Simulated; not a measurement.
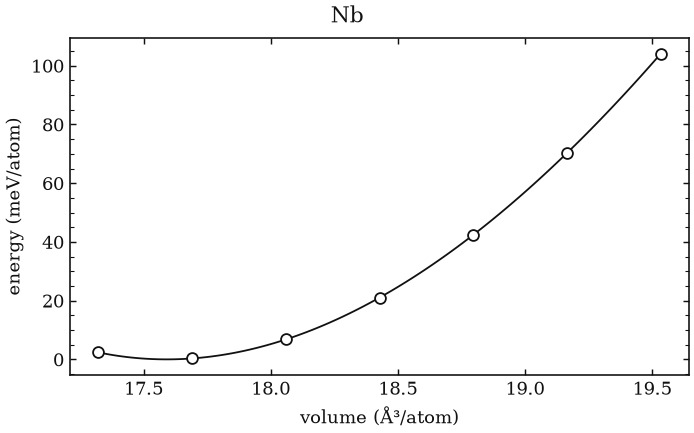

The picture above shows the energy against volume for Nb, space group Im-3m (No. 229).

Starting cell:
```yaml
crystal:
  lattice:
    - [-1.66395, 1.66395, 1.66395]
    - [1.66395, -1.66395, 1.66395]
    - [1.66395, 1.66395, -1.66395]
  atoms:
    - { symbol: Nb, position: [0.00000, 0.00000, 0.00000] }
```

How it was computed, with an electronic-structure code: plane-wave DFT, no spin polarisation; energies at scaled volumes of the given cell, shape and fractions fixed, counted from the fit's minimum, third-order Birch-Murnaghan fit. Level: PBEsol.

- k mesh: 11×11×11
- occupations: Fermi–Dirac
- smearing width: 0.05 eV
- potentials: built-in PAW
- wave cutoff: 420 eV
- density cutoff: 1680 eV

What equilibrium volume and bulk modulus follow from the curve?

A third-order Birch–Murnaghan fit gives V0 = 17.59 Å³/atom, B0 = 181 GPa and B′ = 3.3.

Cost: a run of the PBEsol equation of state behind this took 9.9 s of wall time on one thread of Intel Xeon at 2.3 GHz. The host was shared with other jobs. The program was a development build.
